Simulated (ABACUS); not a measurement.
# SnS (Cmcm) in ABACUS: single point with r2SCAN

Aim: the single point of SnS with r2SCAN.

Program: ABACUS 3.10.1. These are calculated values, not measurements. Logs are shortened: lines on timing, memory, paths and dates and some standing lists are left out, and cuts for length are marked.

## Step 1: Starting point

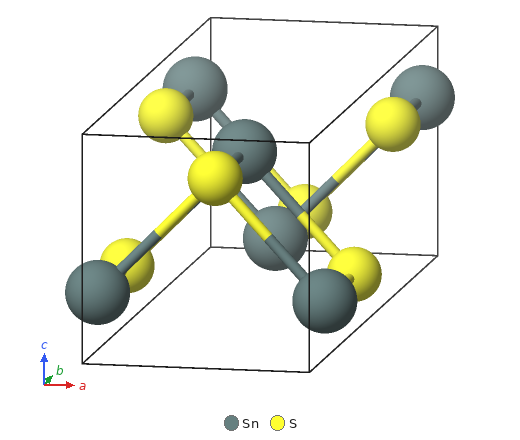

The structure, seen slightly off an axis (tin teal, sulfur yellow).

Measurements of this composition are mostly on another form, of space group No. 62.

## Step 2: Single point, r2SCAN

Input file run_abacus.py:

```python
"""ABACUS run from a structure file: ASE reads it, the script writes STRU, KPT and INPUT."""
import re
import subprocess
from ase.io import read
from ase.units import Bohr

atoms = read("SnS.xyz")
atoms = atoms[(-atoms.numbers).argsort(kind="stable")]  # ABACUS lists atoms element by element
pseudo = {'Sn': 'Sn_ONCV_PBE-1.2.upf', 'S': 'S_ONCV_PBE-1.2.upf'}
orbital = {'Sn': 'Sn_confined-atom_8au_2s2p2d.orb', 'S': 'S_confined-atom_7au_2s2p1d.orb'}
magmoms = None
kmesh = [5, 5, 5]
params = {
    'suffix': 'SnS',
    'calculation': 'scf',
    'basis_type': 'lcao',
    'pseudo_dir': './',
    'orbital_dir': './',
    'symmetry': 1,
    'dft_functional': 'MGGA_X_R2SCAN+MGGA_C_R2SCAN',
    'ecutwfc': 100,
    'pseudo_rcut': 10,
    'nspin': 1,
    'nbands': 30,
    'ks_solver': 'genelpa',
    'smearing_method': 'fd',
    'smearing_sigma': 0.00367493,
    'scf_thr': 1e-07,
    'scf_nmax': 100,
    'mixing_type': 'broyden',
    'mixing_beta': 0.7,
    'cal_force': 1,
    'cal_stress': 1,
    'mixing_tau': 1,
    'out_mul': 1,
    'out_chg': 1,
    'out_pot': 2,
    'out_elf': 1,
}

symbols = atoms.get_chemical_symbols()
elements = list(dict.fromkeys(symbols))
lines = ["ATOMIC_SPECIES"] + [f"{e} {atoms.get_masses()[symbols.index(e)]:.4f} {pseudo[e]}" for e in elements]
if orbital:
    lines += ["", "NUMERICAL_ORBITAL"] + [orbital[e] for e in elements]
lines += ["", "LATTICE_CONSTANT", f"{1 / Bohr:.10f}", "", "LATTICE_VECTORS"]
lines += [" ".join(f"{x:.10f}" for x in v) for v in atoms.cell]
lines += ["", "ATOMIC_POSITIONS", "Direct"]
for e in elements:
    lines += ["", e, "0.0", str(symbols.count(e))]
    for i, p in enumerate(atoms.get_scaled_positions(wrap=False)):
        if symbols[i] == e:
            mag = "" if magmoms is None else " mag " + " ".join(str(x) for x in (magmoms[i] if isinstance(magmoms[i], list) else [magmoms[i]]))
            lines.append(" ".join(f"{x:.10f}" for x in p) + " 1 1 1" + mag)
open("STRU", "w").write("\n".join(lines) + "\n")
open("KPT", "w").write("K_POINTS\n0\nGamma\n%d %d %d 0 0 0\n" % tuple(kmesh))
open("INPUT", "w").write("INPUT_PARAMETERS\n" + "".join(f"{k:<20s}{v}\n" for k, v in params.items()))

done = subprocess.run(['mpirun', '-np', '4', 'abacus'])
if done.returncode:
    raise SystemExit(done.returncode)
log = open("OUT.SnS/running_scf.log").read()
print("final energy (eV):", re.findall(r"FINAL_ETOT_IS (\S+)", log))
```

Input file SnS.xyz:

```xyz
4
Lattice="2.0740000000 -5.7400000000 0.0000000000 2.0740000000 5.7400000000 0.0000000000 0.0000000000 0.0000000000 4.1770000000" Properties=species:S:1:pos:R:3 pbc="T T T"
Sn     2.0740000000      4.3624000000      3.1327500000
Sn     2.0740000000     -4.3624000000      1.0442500000
S      2.0740000000      1.7334800000      3.1327500000
S      2.0740000000     -1.7334800000      1.0442500000
```

Potentials or basis: SG15 ONCV 1.2 PBE, DZP LCAO (the cutoffs set its grid).

Launch:

```sh
> OMP_NUM_THREADS=1 python run_abacus.py > log
```

running log:

```text
ABACUS v3.10.1

               Atomic-orbital Based Ab-initio Computation at UStc

 ------------------------------------------------------------------------------------

 READING GENERAL INFORMATION
                           global_out_dir = OUT.SnS/
                           global_in_card = INPUT
                               pseudo_dir = ./
[... 8 lines left out ...]

 READING ATOM TYPE 1
                               atom label = Sn
                      L=0, number of zeta = 2
                      L=1, number of zeta = 2
                      L=2, number of zeta = 2
             number of atom for this type = 2

 READING ATOM TYPE 2
                               atom label = S
                      L=0, number of zeta = 2
                      L=1, number of zeta = 2
                      L=2, number of zeta = 1
             number of atom for this type = 2

                        TOTAL ATOM NUMBER = 4
DIRECT COORDINATES
    atom                   x                   y                   z     mag                  vx                  vy                  vz
taud_Sn1            0.1200000000        0.8800000000        0.7500000000  0.0000        0.0000000000        0.0000000000        0.0000000000
taud_Sn2            0.8800000000        0.1200000000        0.2500000000  0.0000        0.0000000000        0.0000000000        0.0000000000
taud_S1            0.3490000000        0.6510000000        0.7500000000  0.0000        0.0000000000        0.0000000000        0.0000000000
taud_S2            0.6510000000        0.3490000000        0.2500000000  0.0000        0.0000000000        0.0000000000        0.0000000000

                          Volume (Bohr^3) = 671.138
                             Volume (A^3) = 99.4522

 Lattice vectors: (Cartesian coordinate: in unit of a_0)
               +2.074               -5.74                  +0
               +2.074               +5.74                  +0
                   +0                  +0              +4.177
 Reciprocal vectors: (Cartesian coordinate: in unit of 2 pi/a_0)
             +0.24108           -0.087108                  +0
             +0.24108           +0.087108                  -0
                   -0                  -0           +0.239406
 The esolver type has been set to : ksdft_lcao

                PAO radial cut off (Bohr) = 10

 Read in pseudopotential file is Sn_ONCV_PBE-1.2.upf
                     pseudopotential type = NC
          exchange-correlation functional = PBE
                 nonlocal core correction = 0
                        valence electrons = 14
                                     lmax = 2
                           number of zeta = 0
                     number of projectors = 6
                           L of projector = 0
                           L of projector = 0
                           L of projector = 1
                           L of projector = 1
                           L of projector = 2
                           L of projector = 2
 XC functional updated to : MGGA_X_R2SCAN+MGGA_C_R2SCAN
          exchange-correlation functional = MGGA_X_R2SCAN+MGGA_C_R2SCAN
                PAO radial cut off (Bohr) = 10

 Read in pseudopotential file is S_ONCV_PBE-1.2.upf
                     pseudopotential type = NC
          exchange-correlation functional = PBE
                 nonlocal core correction = 0
                        valence electrons = 6
                                     lmax = 1
                           number of zeta = 0
                     number of projectors = 4
                           L of projector = 0
                           L of projector = 0
                           L of projector = 1
                           L of projector = 1
 XC functional updated to : MGGA_X_R2SCAN+MGGA_C_R2SCAN
          exchange-correlation functional = MGGA_X_R2SCAN+MGGA_C_R2SCAN
     initial pseudo atomic orbital number = 0

 SETUP THE ELECTRONS NUMBER
            electron number of element Sn = 14
      total electron number of element Sn = 28
             electron number of element S = 6
       total electron number of element S = 12
            AUTOSET number of electrons:  = 40
                           occupied bands = 20
                                   NLOCAL = 62
                                   NBANDS = 30
                                   NBANDS = 30
                                   NLOCAL = 62

%%%%%%%%%%%%%%%%%%%%%%%%%%%%%%%%%%%%%%%%%%%%%%%%%%%%%%%%%%%%%%%%%%%%%%%%%%%%%%%%%%%%%%%%%%%%%%%%%%%%%%%%%%
 Warning: the number of valence electrons in pseudopotential > 4 for Sn: [Kr] 4d10 5s2 5p2
 Pseudopotentials with additional electrons can yield (more) accurate outcomes, but may be less efficient.
 If you're confident that your chosen pseudopotential is appropriate, you can safely ignore this warning.
[... 81 lines left out ...]
                                    nspin = 1
                   Input type of k points = Monkhorst-Pack(Gamma)
                                   nkstot = 125
                       right hand lattice = 1
(for reciprocal lattice: )
                             BRAVAIS TYPE = 11
                     BRAVAIS LATTICE NAME = 11. Orthorhombic C (base-centered)
                                    ibrav = 11
                       right hand lattice = 1
(for k-lattice: )
                             BRAVAIS TYPE = 11
                     BRAVAIS LATTICE NAME = 11. Orthorhombic C (base-centered)
                                    ibrav = 11
                       right hand lattice = 1
                        ROTATION MATRICES = 8
                               nkstot_ibz = 27
K-POINTS REDUCTION ACCORDING TO SYMMETRY
     IBZ    DIRECT_X    DIRECT_Y    DIRECT_Z  WEIGHT  ibz2bz
       1  0.00000000  0.00000000  0.00000000  0.0080       0
       2  0.20000000  0.00000000  0.00000000  0.0320       1
       3  0.40000000  0.00000000  0.00000000  0.0320       2
       4  0.20000000  0.20000000  0.00000000  0.0160       6
       5  0.40000000  0.20000000  0.00000000  0.0320       7
       6 -0.20000000  0.40000000  0.00000000  0.0320       8
[... 19 lines left out ...]
      26  0.40000000  0.40000000  0.40000000  0.0320      62
      27 -0.40000000  0.40000000  0.40000000  0.0320      63

                               nkstot now = 27
[... K-POINTS DIRECT COORDINATES: 27 rows ...]

           k-point number in this process = 27
       minimum distributed K point number = 27
[... stars of the k points ...]

[... K-POINTS CARTESIAN COORDINATES: 27 rows ...]

[... K-POINTS DIRECT COORDINATES: 27 rows ...]

 SETUP PLANE WAVES FOR WAVE FUNCTIONS
     energy cutoff for wavefunc (unit:Ry) = 100
              fft grid for wave functions = [ 75, 75, 54 ]
                    number of plane waves = 13975
                         number of sticks = 781

 PARALLEL PW FOR WAVE FUNCTIONS
     PROC   COLUMNS(POT)             PW
        1            195           3493
        2            195           3493
        3            196           3494
        4            195           3495
 --------------- sum -------------------
        4            781          13975

 SET NONLOCAL PSEUDOPOTENTIAL PROJECTORS
 SET NONLOCAL PSEUDOPOTENTIAL PROJECTORS
 max number of nonlocal projetors among all species is 6

 -------------------------------------------
 SELF-CONSISTENT
 -------------------------------------------

 SETUP SEARCHING RADIUS FOR PROGRAM TO SEARCH ADJACENT ATOMS
                  longest orb rcut (Bohr) = 8
   longest nonlocal projector rcut (Bohr) = 3.44
                     search radius (Bohr) = 22.9
              searching radius is (Bohr)) = 22.9
         searching radius unit is (Bohr)) = 1.89
                         PeriodicBoundary = 1
                        Radius(unit:lat0) = 12.1
                                   glayer = [ 5, 5, 4 ]
                             glayer_minus = [ 4, 4, 3 ]

Find the coordinate range of the input atom(unit:lat0).
                                  min_tau = [ -14.5, -50.3, -11.5 ]
                                  max_tau = [ 18.7, 50.3, 15.7 ]
                                BoxNumber = [ 9, 9, 7 ]

 SETUP EXTENDED REAL SPACE GRID FOR GRID INTEGRATION
                          real space grid = [ 75, 75, 54 ]
                 big cell numbers in grid = [ 15, 15, 27 ]
             meshcell numbers in big cell = [ 5, 5, 2 ]
                        extended fft grid = [ 17, 17, 28 ]
                dimension of extened grid = [ 50, 50, 84 ]
                            UnitCellTotal = 125
              Atom number in sub-FFT-grid = 4
    Local orbitals number in sub-FFT-grid = 62
                                ParaV.nnr = 34997
                                 init_chg = atomic

 LCAO ALGORITHM --------------- ION=   1  ELEC=   1--------------------------------

 Density error is 0.0642456616639
----------------------------------------------------------
     Energy           Rydberg                 eV
----------------------------------------------------------
 E_KohnSham     -280.6899118758      -3818.9821726281
 E_Harris       -281.1199885018      -3824.8336653187
 E_Fermi        0.6467964722         8.8001174678
----------------------------------------------------------
[... 102 lines left out ...]
 Density error is 1.57661577702e-08
----------------------------------------------------------
     Energy           Rydberg                 eV
----------------------------------------------------------
 E_KohnSham     -280.8500679740      -3821.1612081341
 E_KS(sigma->0) -280.8500679617      -3821.1612079660
 E_Harris       -280.8500675560      -3821.1612024467
 E_band         -13.5181534371       -183.9239131823
 E_one_elec     -75.2264032718       -1023.5077245417
 E_Hartree      56.1643879416        764.1557006882
 E_xc           -36.9144240590       -502.2465055907
 E_Ewald        -224.8736285602      -3059.5626783538
 E_entropy(-TS) -0.0000000247        -0.0000003361
 E_descf        0.0000000000         0.0000000000
 E_exx          0.0000000000         0.0000000000
 E_Fermi        0.6702178739         9.1187819863
----------------------------------------------------------

 charge density convergence is achieved
 final etot is -3821.1612081 eV
 EFERMI = 9.1187819863 eV
The vacuum level is 9.2441057873 eV

 STATE ENERGY(eV) AND OCCUPATIONS    NSPIN == 1
 1/27 kpoint (Cartesian) = 0.0000 0.0000 0.0000 (2829 pws)
       1       -12.5031      0.0160000
       2       -12.4964      0.0160000
       3       -12.4814      0.0160000
       4       -12.4705      0.0160000
       5       -12.4645      0.0160000
       6       -12.4642      0.0160000
[... 182 lines left out ...]
      29        17.3721    1.31569e-73
      30        17.7731    4.32209e-77

[... levels at 21 further k points ...]

 correction force for each atom along direction 1 is 3.69622e-14
 correction force for each atom along direction 2 is -1.27226e-15
 correction force for each atom along direction 3 is 1.36245e-14
------------------------------------------------------------------------------------------
 TOTAL-FORCE (eV/Angstrom)
------------------------------------------------------------------------------------------
                       Sn1         0.0000000000        -0.4276658408         0.0000000000
                       Sn2         0.0000000000         0.4276658408         0.0000000000
                        S1         0.0000000000        -0.0221641264         0.0000000000
                        S2         0.0000000000         0.0221641264         0.0000000000
------------------------------------------------------------------------------------------

----------------------------------------------------------------
 TOTAL-STRESS (KBAR)
----------------------------------------------------------------
       -25.0753124111        -0.0000000000         0.0000000000
         0.0000000000        -1.6119651703        -0.0000000000
         0.0000000000        -0.0000000000       -25.7496739019
----------------------------------------------------------------
 TOTAL-PRESSURE: -17.478984 KBAR

 --------------------------------------------
 !FINAL_ETOT_IS -3821.1612081340772420 eV
 --------------------------------------------
```

It took 31 s on 4 MPI ranks of Intel Xeon Platinum 8488C (Sapphire Rapids), shared host; peak memory 0.52 GiB.

What came out:

- Free energy: -3821.1612 eV
- Pressure: -1.7 GPa
- Largest force: 0.428 eV/Å
- Band gap on the k mesh: 1.27 eV, indirect (least direct gap 1.53 eV)
- Mulliken charges: Sn +0.57; S -0.57 e

Forces on the atoms (eV/Å):
```
Sn   0.000 -0.428  0.000
Sn   0.000  0.428  0.000
S    0.000 -0.022  0.000
S    0.000  0.022  0.000
```

Stress tensor (GPa, compression positive):
```
-2.51  0.00  0.00
 0.00 -0.16  0.00
 0.00  0.00 -2.57
```

Axes a, b and c in the maps are those of the conventional cell.

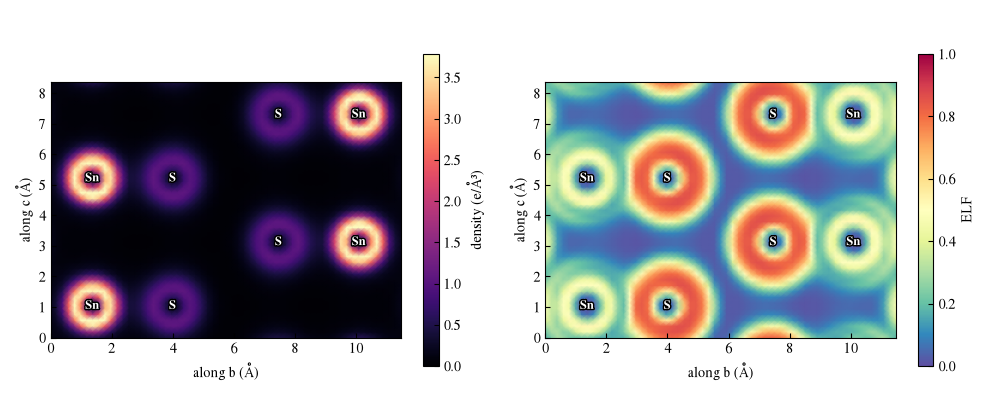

Density (left) and ELF (right) in the bc plane at x = 0.000 (fractional), which holds Sn and S. Only atoms in the plane are labelled. Both are smooth pseudo-fields of the valence electrons: close to the nuclei they are not physical.

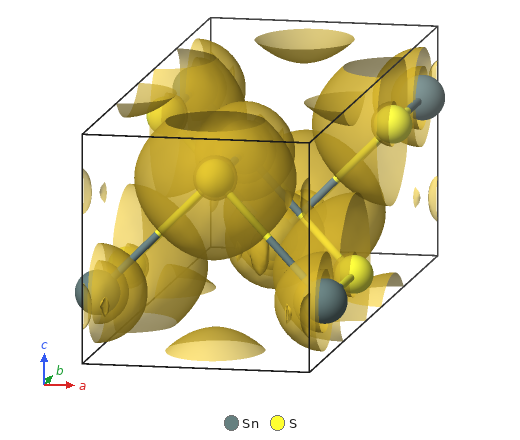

Surface of ELF = 0.41, just under the lower of the main maxima, in one cell; it is cut at the cell's faces.

Maxima of ELF: 0.87 in the shell around S, 0.9 Å from S; 0.47 beside Sn, off the lines to its neighbours, 1.4 Å from Sn.

Caveat: the atomic orbitals were generated for these runs and aren't a published set; Mulliken charges move with the basis; the potentials were made for another functional, which shifts forces and pressure; spin-orbit coupling is left out, which moves the levels of the heavy elements; an odd mesh through Γ misses points on the zone boundary, where band edges often lie; the cell was measured hot, at 905 K; the basis of atomic orbitals isn't converged, which shifts pressures, moduli and gaps. r2SCAN opens gaps a little over a GGA but as a rule still falls short of measured ones.
